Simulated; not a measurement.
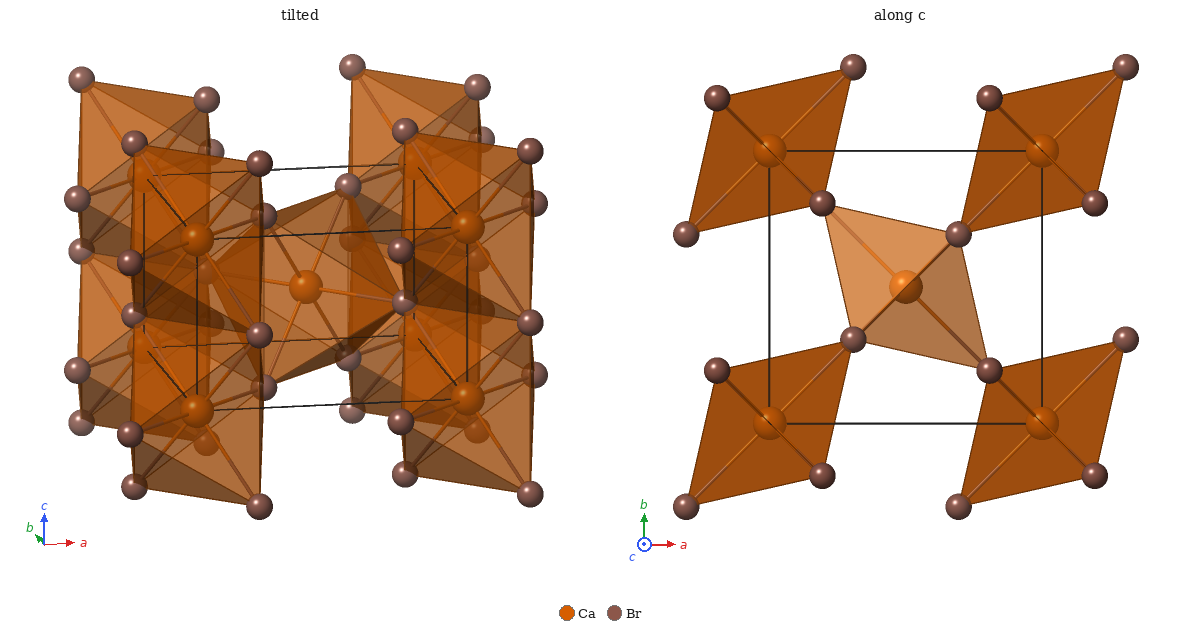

We look at a polyhedral model of the crystal slightly off an axis and along the c axis. The edges of the conventional unit cell are marked. Some neighbours outside the box are added.

CaBr$_{2}$, rutile, space group P4_2/mnm (No. 136), a = 7.091 Å, b = 7.091 Å, c = 4.538 Å, α = 90.00°, β = 90.00°, γ = 90.00°. The structure was taken from a structure listed in the Materials Project. The cell was then strained or its atoms displaced on purpose. It was the input of a calculation with the program.

This one geometry was computed with an electronic-structure code (DFT, plane waves, PAW) at three levels of theory: PBE, r2SCAN and HSE06. It was relaxed with r2SCAN and then strained.

**How does the band gap change with the level of theory?**

PBE: a gap of 4.18 eV, direct; r2SCAN: a gap of 4.88 eV, direct; HSE06: a gap of 5.34 eV, direct.

**Collect the results in a table.**

| level | cutoff (eV) | k-mesh of the run's cell | gap (eV) | pressure (GPa) |
| --- | --- | --- | --- | --- |
| PBE | 420 | 4×4×6 | 4.18 | -2.0 |
| r2SCAN | 500 | 4×4×6 | 4.88 | -2.6 |
| HSE06 | 420 | 2×2×4 | 5.34 | -2.2 |

Gaps are taken on the k-mesh, the band path or extra points of each run.

Wall-clock times with 6 atoms in the input: PBE single point, 3.1 s; r2SCAN single point, 8 s; HSE06 single point, 42 s. They ran on 4 threads of Arm Neoverse V1. Each time covers all that its run computed. The hosts were shared with other jobs. The program was a development build.
